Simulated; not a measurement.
```cif
data_structure
_symmetry_space_group_name_H-M 'P 1'
_symmetry_Int_Tables_number 1
_cell_length_a 2.3946
_cell_length_b 2.3946
_cell_length_c 4.7885
_cell_angle_alpha 90.000
_cell_angle_beta 90.000
_cell_angle_gamma 90.000
_cell_volume 27.46
loop_
_atom_site_label
_atom_site_type_symbol
_atom_site_fract_x
_atom_site_fract_y
_atom_site_fract_z
_atom_site_occupancy
Si1 Si 0.00000 0.00000 0.00000 1
Si2 Si 0.50000 0.50000 0.50000 1
```

Space group I4/mmm; a cell that goes back to a database of computed crystals (as listed there, or changed since), not necessarily the ambient phase; computed pressure about 8 GPa in this cell.

These are results of DFT PBE+D3(BJ), scalar-relativistic, plane waves, PAW, not measurements.

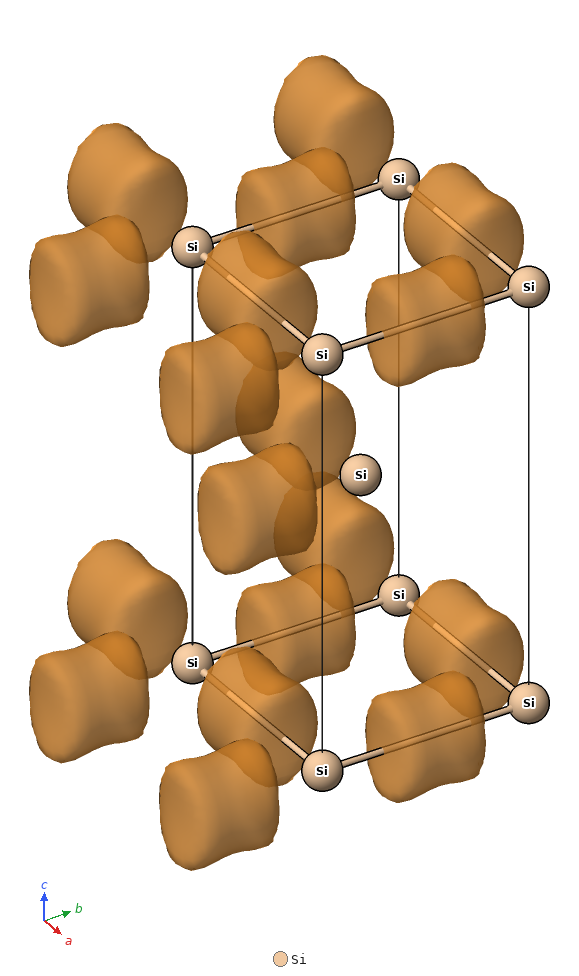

Si. Isosurface of the electron localisation function at 0.7 (orange), seen at an oblique angle. Only the valence region is drawn (cores and ρ < 0.01 e/Å³ removed). Sticks mark near contacts.

In a PAW calculation such maps are meaningful between the atoms, not at the nuclei.

> Describe the localisation domains.

The ELF exceeds this value in four regions between bonded Si–Si atoms, counted in one cell of 2 atoms. Any copies at cell faces, edges or corners count once. Along the contacts the grid gives the following. Si–Si (2.39 Å): the ELF peaks at about 0.85 between the atoms.

> Does the calculation give a band gap?

It is metallic or semimetallic at this level of theory: no gap opens.

Time and hardware: the PBE+D3(BJ) single point behind this took 14 s of wall time on one thread of Arm Neoverse V2, with a peak memory of 0.48 GiB. Launch command: `dft run input.yaml --threads 1 --pin off --max-ram 2560MiB --backend cpu --events-out ev --progress --plain --runs-dir out`. The host was shared, and the program was a development build.
